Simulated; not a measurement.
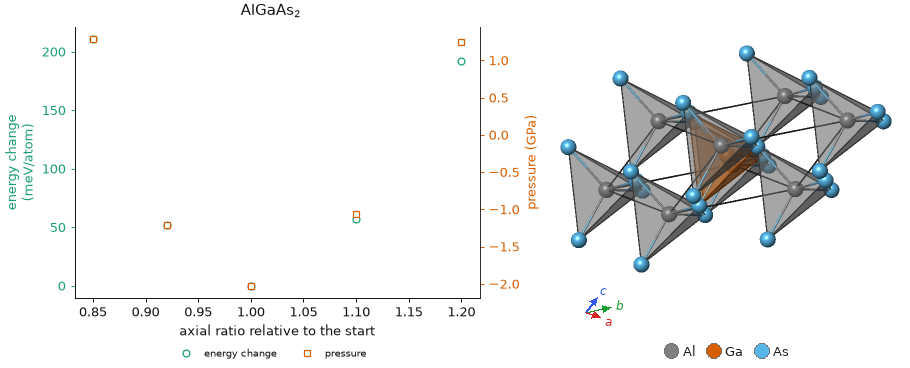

The plot gives the computed energy change and pressure against relative axial ratio for AlGaAs₂, space group R3m (No. 160). The cell is drawn beside the plot.

Structure:
```yaml
crystal:
  lattice:
    - [2.00566, 1.15797, 6.54588]
    - [-2.00566, 1.15797, 6.54588]
    - [0.00000, -2.31594, 6.54588]
  atoms:
    - { symbol: Al, position: [0.99976, 0.99976, 0.99976] }
    - { symbol: Ga, position: [0.50013, 0.50013, 0.50013] }
    - { symbol: As, position: [0.12484, 0.12484, 0.12484] }
    - { symbol: As, position: [0.62527, 0.62527, 0.62527] }
```

Method: deformation of a crystal at fixed volume, lengths along the axis scaled against those across it, fractional coordinates fixed, by plane-wave density functional theory with PAW datasets, free energies less that of the undisturbed cell, pressure positive in compression; scalar-relativistic. Level: LDA, no spin polarisation.

wave cutoff 420 eV; k mesh 9×9×9; occupations Gaussian; smearing width 0.05 eV; k shift (0, 0, 0) (mesh steps); start as given; path axial; axis direction (0, 0, 1) (Cartesian unit vector).

> At which relative axial ratio is the energy change least?

The lowest computed point is at relative axial ratio 1.00 (0 meV/atom).

> Read off the course of the pressure.

It goes from 1.288 GPa at relative axial ratio 0.85 to 1.252 GPa at 1.20, not monotonically, with a low of −2.025 GPa at 1.00, and changes sign near 0.89 and 1.15.

Keep in mind: gap closes along the scan on a mesh chosen for the insulator; odd k mesh can miss points on the zone edge; reference crystal is not relaxed; the atomic fractions, and in a volume scan the shape, are frozen while scaling, which makes layered, chain and framework solids too stiff.

Cost: 5 of the runs behind this (LDA single point; inputs of 4 atoms) took 21 to 22 s of wall time each (median 21 s), on one thread (processor not recorded). Launch command: `dft run input.yaml --threads 1 --pin off --max-ram 1228MiB --backend cpu --events-out ev --progress --plain --runs-dir out`. The program was a development build.
